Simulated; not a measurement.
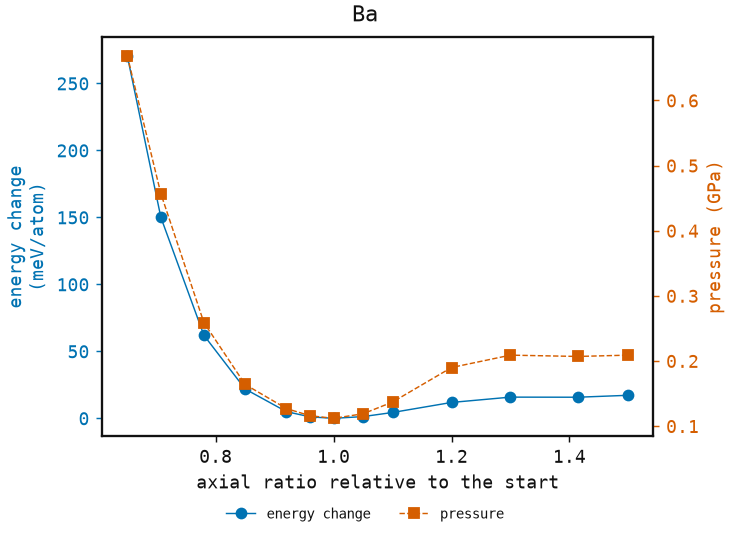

Caption: Energy change and pressure against relative axial ratio for Ba, space group Im-3m (No. 229).

The energy change is 271 meV/atom at relative axial ratio 0.650 and 17 meV/atom at 1.500; the lowest computed point is at relative axial ratio 1.000 (0 meV/atom). The pressure goes from 0.669 GPa at relative axial ratio 0.650 to 0.209 GPa at 1.500, not monotonically, with a low of 0.112 GPa at 1.000.

Calculation: deformation of a crystal at fixed volume, lengths along the axis scaled against those across it, fractional coordinates fixed, by plane-wave density functional theory with PAW datasets, free energies less that of the undisturbed cell, pressure positive in compression; scalar-relativistic. Level: PBE, no spin polarisation.

wave cutoff 420 eV; k mesh 16×16×16; occupations Gaussian; smearing width 0.15 eV; k shift (0, 0, 0) (mesh steps); start as given; path tetragonal; axis direction (0, 0, 1) (Cartesian unit vector).

Structure:
```xyz
1
Lattice="-2.5000 2.5000 2.5000 2.5000 -2.5000 2.5000 2.5000 2.5000 -2.5000" Properties=species:S:1:pos:R:3 pbc="T T T"
Ba    0.0000    0.0000    0.0000
```

Keep in mind: reference crystal is not relaxed.

Time and hardware: 13 of the runs behind this (PBE single point) needed 4.2 to 15 s of wall time each (median 11 s), on one thread of Arm Neoverse V2. Launch command: `dft run input.yaml --threads 1 --pin off --max-ram 2560MiB --backend cpu --events-out ev --progress --plain --runs-dir out`. The hosts were shared, so the times are rough. The program was a development build.
